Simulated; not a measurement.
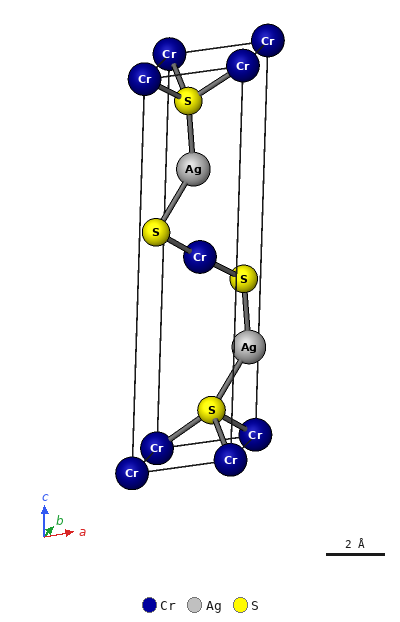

The structure as given in the input (ball-and-stick view of the reduced cell, seen slightly off an axis). Near neighbours in the crystal (not all of them lie inside the picture): Cr has 6 S at 2.39 to 2.44 Å; Ag has 4 S at 2.43 to 2.72 Å; S has 1 Ag at 2.43 Å and 3 Cr at 2.39 Å; S has 3 Ag at 2.72 Å and 3 Cr at 2.44 Å.

Run report: CrAgS₂, geometry relaxation (part 1 of 2)

- system: CrAgS₂ (R3m, 8 atoms in the cell)
- method: DFT PBE, scalar-relativistic, plane waves, PAW, spin-polarised

The structure derives from an entry of the Crystallography Open Database.

Input file
```yaml
crystal:
  lattice:
    - [1.7716009173, -1.0228342665, 13.5771466891]
    - [0.0, 2.045668533, 13.5771466891]
    - [-1.7716009173, -1.0228342665, 13.5771466891]
  atoms:
    - { symbol: Cr, position: [0.0003891818, 0.0003891818, 0.0003891818], spin: 2.93 }
    - { symbol: Ag, position: [0.0770901653, 0.0770901653, 0.0770901653] }
    - { symbol: S, position: [0.1366882687, 0.1366882687, 0.1366882687] }
    - { symbol: S, position: [0.3665323842, 0.3665323842, 0.3665323842] }
    - { symbol: Cr, position: [0.5003891818, 0.5003891818, 0.5003891818], spin: -2.93 }
    - { symbol: Ag, position: [0.5770901653, 0.5770901653, 0.5770901653] }
    - { symbol: S, position: [0.6366882687, 0.6366882687, 0.6366882687] }
    - { symbol: S, position: [0.8665323842, 0.8665323842, 0.8665323842] }
basis:
  ecutwfc: 420
  ecutrho_ratio: 4
kpoints:
  mp_grid: { grid: [8, 8, 8] }
hamiltonian:
  xc: pbe
scf:
  occupations: { method: gaussian, width: 0.05 }
  lower_state_search: "off"
output:
  forces: true
  stress: true
  eigenvalues: true
  populations: true
magnetization:
  spin_polarized: true
relax:
  f_tol: 0.01
  max_steps: 30
  cell: { stress_tol: 0.05 }
checkpoint:
  read: start.run
  write: ck
  compress: false
  write_wavefunctions: false
  write_every: 100000
```

Hardware: 4 threads of Intel Xeon @ 2.50GHz (Skylake/Cascade Lake), 64 GiB of memory available, shared host.

Command:
```bash
dft run input.yaml --threads 4 --pin off --max-ram 10240MiB --backend cpu --events-out ev --progress --plain --runs-dir out
```

The program's output
```
Warning: checkpoint.read: spin seed differs: saved fdd9c00c3f2e…, current 01200b429b78…; the loaded state replaces the seed-built initial guess (but the starting_ns of a DFT+U solve that opens without the state's occupation matrices), so the run may converge into the producing seed's basin, or, where the symmetry group that follows from this deck's starting moments and starting_ns does not hold the saved magnetisation, lose that magnetisation at its first build. Where atoms have moved since the state was saved, this difference can also decide whether moments are moved with them. A self-consistent run of this deck without the state starts from its starting moments and, under a DFT+U term, its starting_ns
basis.fft_grid_basis auto: the FFT boxes are laid along the combinations [[1, 0, -1], [0, 1, -1], [0, 0, 1]] of the cell's own vectors, 3.543, 3.543 and 13.730 Å long. The dense box has 24×24×96 points. Along the cell's own vectors, as sized, it would have 96×96×96, 16.00 times as many. Of the 6 symmetry operations that the crystal satisfies within crystal.symmetry.tolerance (time reversal apart; of a slab, those that keep its plane) the dense box along the cell's own vectors carries 6, and the one as laid loses 4 of those. basis.fft_grid_basis: typed keeps the cell's own vectors: state it where this run's energies or levels are differenced outside the engine with another run's, or held beside a run that keeps those vectors.
Engine: dft, x86_64-unknown-linux-gnu
Pseudopotentials: kind: paw
Pseudopotential: Cr, paw, valence charge 14, recommended cutoff 420 eV (normal), Cr.paw
Pseudopotential: Ag, paw, valence charge 19, recommended cutoff 420 eV (normal), Ag.paw
Pseudopotential: S, paw, valence charge 6, recommended cutoff 420 eV (normal), S.paw
Functional definition: PBE
  parameter kappa = 0.804
  parameter beta = 0.06672455060314922
  exchange = pbe_x(kappa = kappa, mu = beta*pi^2/3)
  correlation = pbe_c(beta = beta)
Crystal: 8 atoms, lattice volume = 147.615 Å³
Basis set: ecut = 420 eV, 2859 PW (Γ), FFT grids on a1−a3, a2−a3, a3, exchange–correlation on 48×48×192 points (8 copies of the dense FFT grid, shifted against one another)
Bands: 58, of which v1, the nominal top of the filled ones, is band 45 counted from 1 (44 counted from 0)
Symmetry: 6 space group operations
Space group: R3m (ITA 160), of the structure as read, at distance tolerance 5.3e-5 Å
Magnetic group: BNS 160.68 (UNI 1298), of the structure as read, at distance tolerance 5.3e-5 Å
k-points: 65 of 512 (time reversal used)
Non-local potential: Cr, projectors of the file, l = 0: 3, l = 1: 2, l = 2: 3, l = 3: 1
Non-local potential: Ag, projectors of the file, l = 0: 3, l = 1: 2, l = 2: 2, l = 3: 1
Non-local potential: S, projectors of the file, l = 0: 2, l = 1: 2, l = 2: 2
PAW form: soft (Blöchl's): semilocal exchange-correlation on the pseudo side does not see the compensation charge
PAW one-centre angular grid: Cr, 590 points (default); XC on 64 Gauss nodes
PAW one-centre angular grid: Ag, 590 points (default); XC on 64 Gauss nodes
PAW one-centre angular grid: S, 110 points (default); XC on 64 Gauss nodes
Initial density: read from a saved state, or passed on in memory by an earlier SCF of this step, an earlier step, the calling program or the single point that the run made first
Starting moments: Σ|m| = 5.86 μB on 2 of 8 sites; this step starts from the density that it was given
Initial wavefunctions: pseudopotential atomic-orbital guess
Functional: x = pbe(κ = 0.804, μ = 0.2195149727645171), c = pbe(β = 0.06672455060314922)
the translation (0.5, 0.5, 0.5) carries every atom to within crystal.symmetry.tolerance of an atom of its element with the starting moment reversed, but both spin channels are solved: the run starts from a saved state that isn't shown to keep it, or this solve from the single point that its walk made first
iter 1 solved again at ethr=1.64e-7 eV; its pass at ethr=3.10e-3 eV (dr2=1.48e-4 eV) is discarded
SCF iter   1: F=—  HF=-25548.726214 eV  |F-HF|=—  |Δ(HF+E_count)|=         —  Δρ=1.28e-6 (↑1.28e-6 ↓1.28e-6)  dr2=2.09e-8  dr2_m=1.69e-11  M=0.000 μB ∫|m|=6.505 μB  β_m=0.30  ethr=1.64e-7  ⟨swp⟩=3.0  Hψ=46654  notcnv=0
eigensolver tolerance schedule: the retry pair's looser diagonalisation over-reported the residual by 7054.24 of it (diagonalisation noise at 0.60 of the residual, at the tolerance the schedule requests for it); recorded, not acted on — ethr = c·dr2/N_el stays at c = 1.0e-1
preconditioner: auto → Resta (q_TF=auto, 2.512 Å⁻¹)  ε∞=9.2  [insulator: Δε(μ)=1.063 eV  Ē_g=8.120 eV  σ=0.050 eV  W_gap=1.00  n_scr=46 (ndim 8)  ℏωp=23.3 eV  f_vac=0.016  D(μ)=0.00/eV (n_scr^D=0)  ε∞_Penn≈9.2]
spin=Collinear: Resta preconditioning applied to the charge; magnetization (m = ρ↑ − ρ↓) channel mixes plain (no charge-response kernel on spin).
SCF iter   2: F=—  HF=-25548.726220 eV  |F-HF|=—  |Δ(HF+E_count)|=   5.83e-6  Δρ=5.10e-7 (↑5.09e-7 ↓5.10e-7)  dr2=4.81e-9  dr2_m=6.70e-12  M=0.000 μB ∫|m|=6.505 μB  β_m=0.39  ethr=2.33e-11  ⟨swp⟩=7.4  Hψ=28280  notcnv=0
SCF iter   3: F=-25548.726220 eV  HF=-25548.726220 eV  |F-HF|=6.48e-10  |Δ(HF+E_count)|=  9.06e-10  Δρ=1.42e-7 (↑1.42e-7 ↓1.42e-7)  dr2=7.32e-10  dr2_m=2.79e-13  M=0.000 μB ∫|m|=6.505 μB  ethr=5.34e-12  ⟨swp⟩=1.0  Hψ=18448  notcnv=0
SCF 1 converged in 3 iterations: F = -25548.726220 eV  dr2 = 7.32e-10
  greatest PAW one-centre occupation: 1.000 electrons in one spin orbital (limit 2), on the Ag atom at site 5 (counted from 0), in its partial waves of l = 0
relax step   1: F+E_penalty+E_count = -25548.72622013 eV  Δ(F+E_penalty+E_count) = +0.000e0 eV  max|allowed force component| = 1.878e-2 eV/Å  Δτ_max = 0.0000 Å  P = -0.106 GPa  Ω = 147.615 Å³  (3 SCF iters, dr2 threshold 1.00e-7 eV, accepted)
Crystal: 8 atoms, lattice volume = 147.427 Å³
Initial density: handed on by an earlier stage of this run
Initial wavefunctions: those handed on with the density
the translation (0.5, 0.5, 0.5) carries every atom to within crystal.symmetry.tolerance of an atom of its element with the starting moment reversed, but both spin channels are solved: the run starts from a saved state that isn't shown to keep it, or this solve from the single point that its walk made first
iter 1 solved again at ethr=9.62e-8 eV; its pass at ethr=3.10e-3 eV (dr2=8.66e-5 eV) is discarded
SCF iter   1: F=—  HF=-25548.726421 eV  |F-HF|=—  |Δ(HF+E_count)|=         —  Δρ=1.21e-4 (↑1.21e-4 ↓1.21e-4)  dr2=8.45e-5  dr2_m=1.28e-5  M=0.000 μB ∫|m|=6.500 μB  β_m=0.30  ethr=9.62e-8  ⟨swp⟩=2.6  Hψ=30844  notcnv=0
preconditioner: auto → Resta (q_TF=auto, 2.513 Å⁻¹)  ε∞=9.2  [insulator: Δε(μ)=1.060 eV  Ē_g=8.124 eV  σ=0.050 eV  W_gap=1.00  n_scr=46 (ndim 8)  ℏωp=23.3 eV  f_vac=0.016  D(μ)=0.00/eV (n_scr^D=0)  ε∞_Penn≈9.2]
spin=Collinear: Resta preconditioning applied to the charge; magnetization (m = ρ↑ − ρ↓) channel mixes plain (no charge-response kernel on spin).
SCF iter   2: F=—  HF=-25548.726431 eV  |F-HF|=—  |Δ(HF+E_count)|=   9.90e-6  Δρ=9.04e-5 (↑9.04e-5 ↓9.04e-5)  dr2=2.93e-5  dr2_m=7.96e-6  M=0.000 μB ∫|m|=6.500 μB  β_m=0.56  ethr=9.39e-8  ⟨swp⟩=1.0  Hψ=7540  notcnv=0
SCF iter   3: F=—  HF=-25548.726440 eV  |F-HF|=—  |Δ(HF+E_count)|=   8.49e-6  Δρ=4.80e-5 (↑4.80e-5 ↓4.80e-5)  dr2=2.00e-5  dr2_m=2.72e-7  M=0.000 μB ∫|m|=6.500 μB  β_m=0.47  ethr=3.25e-8  ⟨swp⟩=2.0  Hψ=11696  notcnv=0
SCF iter   4: F=—  HF=-25548.726438 eV  |F-HF|=—  |Δ(HF+E_count)|=   1.84e-6  Δρ=1.17e-5 (↑1.17e-5 ↓1.17e-5)  dr2=3.61e-7  dr2_m=1.07e-7  M=0.000 μB ∫|m|=6.499 μB  β_m=0.52  ethr=2.22e-8  ⟨swp⟩=2.0  Hψ=8137  notcnv=0
SCF iter   5: F=—  HF=-25548.726438 eV  |F-HF|=—  |Δ(HF+E_count)|=   9.53e-8  Δρ=4.83e-6 (↑4.83e-6 ↓4.83e-6)  dr2=7.20e-8  dr2_m=1.47e-8  M=0.000 μB ∫|m|=6.499 μB  β_m=0.74  ethr=6.65e-11  ⟨swp⟩=5.1  Hψ=27716  notcnv=0
SCF iter   6: F=-25548.726438 eV  HF=-25548.726438 eV  |F-HF|=7.93e-10  |Δ(HF+E_count)|=   3.37e-8  Δρ=8.71e-7 (↑8.71e-7 ↓8.70e-7)  dr2=4.48e-9  dr2_m=1.77e-10  M=0.000 μB ∫|m|=6.499 μB  ethr=6.65e-11  ⟨swp⟩=4.4  Hψ=22302  notcnv=0
SCF 2 converged in 6 iterations: F = -25548.726438 eV  dr2 = 4.48e-9
relax step   2: F+E_penalty+E_count = -25548.72643781 eV  Δ(F+E_penalty+E_count) = -2.177e-4 eV  max|allowed force component| = 1.276e-2 eV/Å  Δτ_max = 0.0012 Å  P = -0.028 GPa  Ω = 147.427 Å³  energy of the carried Pulay correction = +4.807e-5 eV  (6 SCF iters, dr2 threshold 5.98e-8 eV, accepted)
Crystal: 8 atoms, lattice volume = 147.389 Å³
the translation (0.5, 0.5, 0.5) carries every atom to within crystal.symmetry.tolerance of an atom of its element with the starting moment reversed, but both spin channels are solved: the run starts from a saved state that isn't shown to keep it, or this solve from the single point that its walk made first
iter 1 solved again at ethr=5.84e-9 eV; its pass at ethr=3.10e-3 eV (dr2=5.26e-6 eV) is discarded
SCF iter   1: F=—  HF=-25548.726469 eV  |F-HF|=—  |Δ(HF+E_count)|=         —  Δρ=5.21e-5 (↑5.21e-5 ↓5.21e-5)  dr2=5.29e-6  dr2_m=2.46e-6  M=0.000 μB ∫|m|=6.497 μB  β_m=0.30  ethr=5.84e-9  ⟨swp⟩=2.2  Hψ=29442  notcnv=0
preconditioner: auto → Resta (q_TF=auto, 2.513 Å⁻¹)  ε∞=9.2  [insulator: Δε(μ)=1.059 eV  Ē_g=8.126 eV  σ=0.050 eV  W_gap=1.00  n_scr=46 (ndim 8)  ℏωp=23.3 eV  f_vac=0.016  D(μ)=0.00/eV (n_scr^D=0)  ε∞_Penn≈9.2]
spin=Collinear: Resta preconditioning applied to the charge; magnetization (m = ρ↑ − ρ↓) channel mixes plain (no charge-response kernel on spin).
SCF iter   2: F=—  HF=-25548.726469 eV  |F-HF|=—  |Δ(HF+E_count)|=   6.23e-7  Δρ=3.96e-5 (↑3.96e-5 ↓3.96e-5)  dr2=2.00e-6  dr2_m=1.50e-6  M=0.000 μB ∫|m|=6.497 μB  β_m=0.65  ethr=5.84e-9  ⟨swp⟩=1.0  Hψ=7540  notcnv=0
SCF iter   3: F=—  HF=-25548.726471 eV  |F-HF|=—  |Δ(HF+E_count)|=   1.49e-6  Δρ=2.46e-5 (↑2.46e-5 ↓2.46e-5)  dr2=4.49e-6  dr2_m=3.23e-8  M=0.000 μB ∫|m|=6.497 μB  β_m=0.50  ethr=2.23e-9  ⟨swp⟩=2.0  Hψ=13130  notcnv=0
SCF iter   4: F=—  HF=-25548.726470 eV  |F-HF|=—  |Δ(HF+E_count)|=   5.84e-7  Δρ=2.80e-6 (↑2.80e-6 ↓2.80e-6)  dr2=2.11e-8  dr2_m=4.66e-9  M=0.000 μB ∫|m|=6.497 μB  β_m=0.63  ethr=2.23e-9  ⟨swp⟩=2.1  Hψ=10453  notcnv=0
SCF iter   5: F=-25548.726470 eV  HF=-25548.726470 eV  |F-HF|=1.94e-9  |Δ(HF+E_count)|=   1.19e-8  Δρ=1.39e-6 (↑1.39e-6 ↓1.39e-6)  dr2=6.44e-9  dr2_m=1.03e-9  M=0.000 μB ∫|m|=6.497 μB  ethr=1.13e-11  ⟨swp⟩=4.0  Hψ=21337  notcnv=0
SCF 3 converged in 5 iterations: F = -25548.726470 eV  dr2 = 6.44e-9
relax step   3: F+E_penalty+E_count = -25548.72647011 eV  Δ(F+E_penalty+E_count) = -3.230e-5 eV  max|allowed force component| = 2.167e-3 eV/Å  Δτ_max = 0.0010 Å  P = +0.007 GPa  Ω = 147.389 Å³  energy of the carried Pulay correction = +5.785e-5 eV  (5 SCF iters, dr2 threshold 1.02e-8 eV, accepted)
Initial wavefunctions: pseudopotential atomic-orbital guess (no wavefunctions were taken with the density)
the translation (0.5, 0.5, 0.5) carries every atom to within crystal.symmetry.tolerance of an atom of its element with the starting moment reversed, but both spin channels are solved: the run starts from a saved state that isn't shown to keep it, or this solve from the single point that its walk made first
iter 1 solved again at ethr=1.55e-7 eV; its pass at ethr=3.10e-3 eV (dr2=1.39e-4 eV) is discarded
SCF iter   1: F=—  HF=-25548.726418 eV  |F-HF|=—  |Δ(HF+E_count)|=         —  Δρ=2.15e-6 (↑2.15e-6 ↓2.14e-6)  dr2=7.33e-9  dr2_m=1.34e-9  M=0.000 μB ∫|m|=6.497 μB  β_m=0.30  ethr=1.55e-7  ⟨swp⟩=3.0  Hψ=46614  notcnv=0
eigensolver tolerance schedule: the retry pair's looser diagonalisation over-reported the residual by 18990.38 of it (diagonalisation noise at 17.93 of the residual, at the tolerance the schedule requests for it); recorded, not acted on — ethr = c·dr2/N_el stays at c = 1.0e-1
preconditioner: auto → Resta (q_TF=auto, 2.513 Å⁻¹)  ε∞=9.2  [insulator: Δε(μ)=1.058 eV  Ē_g=8.126 eV  σ=0.050 eV  W_gap=1.00  n_scr=46 (ndim 8)  ℏωp=23.3 eV  f_vac=0.016  D(μ)=0.00/eV (n_scr^D=0)  ε∞_Penn≈9.2]
spin=Collinear: Resta preconditioning applied to the charge; magnetization (m = ρ↑ − ρ↓) channel mixes plain (no charge-response kernel on spin).
SCF iter   2: F=—  HF=-25548.726417 eV  |F-HF|=—  |Δ(HF+E_count)|=   9.87e-7  Δρ=1.51e-6 (↑1.51e-6 ↓1.51e-6)  dr2=4.27e-9  dr2_m=6.64e-10  M=0.000 μB ∫|m|=6.497 μB  β_m=0.60  ethr=8.14e-12  ⟨swp⟩=3.0  Hψ=15803  notcnv=0
SCF iter   3: F=—  HF=-25548.726417 eV  |F-HF|=—  |Δ(HF+E_count)|=   5.28e-9  Δρ=7.00e-7 (↑7.00e-7 ↓6.76e-7)  dr2=2.01e-9  dr2_m=1.95e-10  M=0.000 μB ∫|m|=6.497 μB  β_m=0.59  ethr=4.74e-12  ⟨swp⟩=2.1  Hψ=10738  notcnv=0
SCF iter   4: F=—  HF=-25548.726417 eV  |F-HF|=—  |Δ(HF+E_count)|=  4.95e-10  Δρ=2.65e-7 (↑2.65e-7 ↓2.62e-7)  dr2=4.37e-10  dr2_m=9.76e-12  M=0.000 μB ∫|m|=6.497 μB  β_m=0.61  ethr=2.23e-12  ⟨swp⟩=2.2  Hψ=11548  notcnv=0
SCF iter   5: F=—  HF=-25548.726417 eV  |F-HF|=—  |Δ(HF+E_count)|=  6.91e-11  Δρ=1.44e-7 (↑1.44e-7 ↓1.33e-7)  dr2=9.09e-11  dr2_m=9.14e-12  M=0.000 μB ∫|m|=6.497 μB  β_m=0.71  ethr=1.00e-12  ⟨swp⟩=2.0  Hψ=7897  notcnv=0
SCF iter   6: F=-25548.726417 eV  HF=-25548.726417 eV  |F-HF|=1.09e-11  |Δ(HF+E_count)|=  3.64e-11  Δρ=7.68e-8 (↑6.18e-8 ↓7.68e-8)  dr2=3.09e-11  dr2_m=1.48e-12  M=0.000 μB ∫|m|=6.497 μB  ethr=1.00e-12  ⟨swp⟩=3.7  Hψ=21125  notcnv=0
SCF 4 converged in 6 iterations: F = -25548.726417 eV  dr2 = 3.09e-11
relax step   4: F+E_penalty+E_count = -25548.72641658 eV  Δ(F+E_penalty+E_count) = +5.353e-5 eV  max|allowed force component| = 2.170e-3 eV/Å  Δτ_max = 0.0000 Å  P = +0.007 GPa  Ω = 147.389 Å³  stress off target by 1.30e-2 GPa  SCF on the basis re-selected at this cell (its energy is not comparable with the rows above)  (6 SCF iters)
```

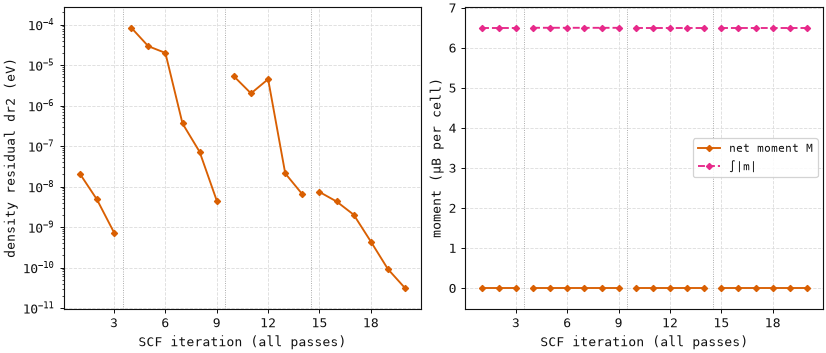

Convergence of the self-consistent field: density residual dr2 and magnetic moment against the SCF iteration. The dotted lines part the SCF passes of the relaxation: geometry steps, rejected trials and re-solves on a re-selected basis. The passes take 3, 6, 5 and 6 iterations. The net moment stays at 0.0 μB per cell.

The PBE cell relaxation behind this (8 atoms in its input) took 2.5 min of wall time on 4 threads of Intel Xeon Platinum 8259CL (Skylake/Cascade Lake). The machine was shared with other jobs. The program was a development build.
